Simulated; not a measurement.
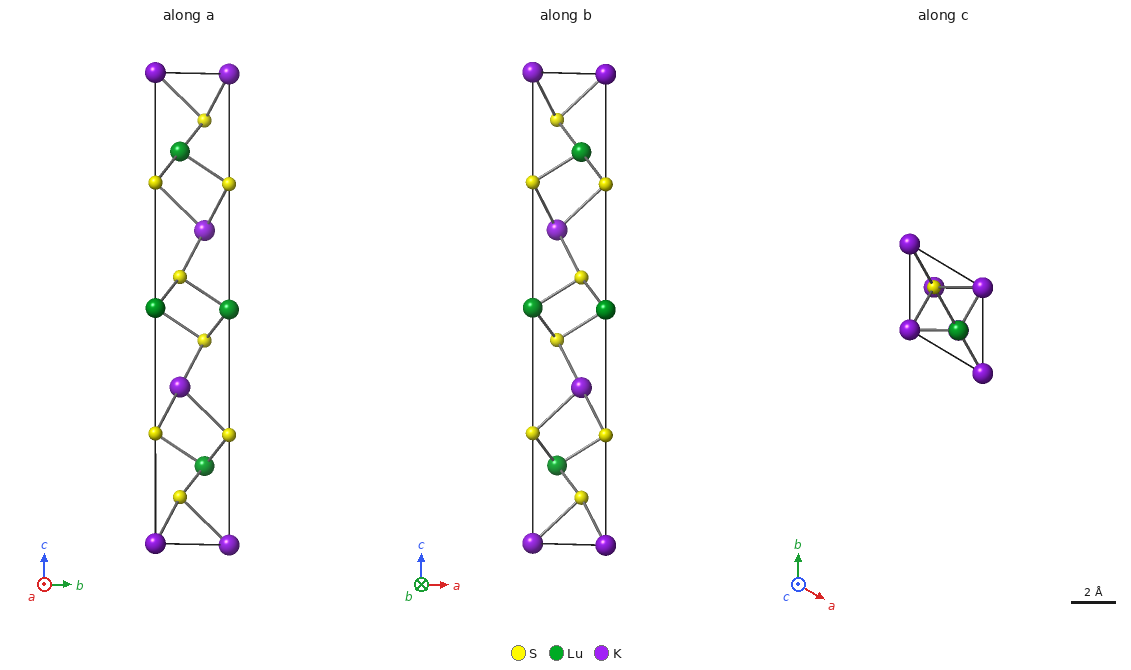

The figure gives a ball-and-stick picture of the atoms, viewed along the a axis, along the b axis and along the c axis. Lines trace the edges of the drawn cell (a repeat of the simulation cell).

The lattice constants are a = 3.949 Å, b = 3.983 Å, c = 21.873 Å, α = 90.41°, β = 91.14°, γ = 120.85°.

Bonding distances used: K–S up to 3.90 Å, Lu–S up to 3.35 Å (cut-off distances).

The composition is KLuS2.

**What extended units do the bonds make?**

With all bonds counted the structure is a three-dimensional framework. Leaving out the bonds to K, what remains is LuS2 layers parallel to (001).

**From which higher-symmetry structure does this one deviate slightly?**

Strictly the space group is P-1 (No. 2, within 0.01 Å). It is a distorted form of a rhombohedral (trigonal R) structure, space group R-3m (No. 166) within 0.45 Å: α-NaFeO₂ type.

Origin of the cell: a measured structure from the Crystallography Open Database. The cell was then strained or its atoms displaced on purpose. The program was used for an electronic-structure calculation on it.

The run behind this (4 atoms in its input) took 2.6 min on one thread of AMD EPYC 7R43 (Zen 3), with a peak memory of 1.3 GiB. The command was `dft run input.yaml --threads 1 --pin off --max-ram 4096MiB --backend cpu --events-out ev --progress --plain --runs-dir out`. The host was shared, and the program was a development build.
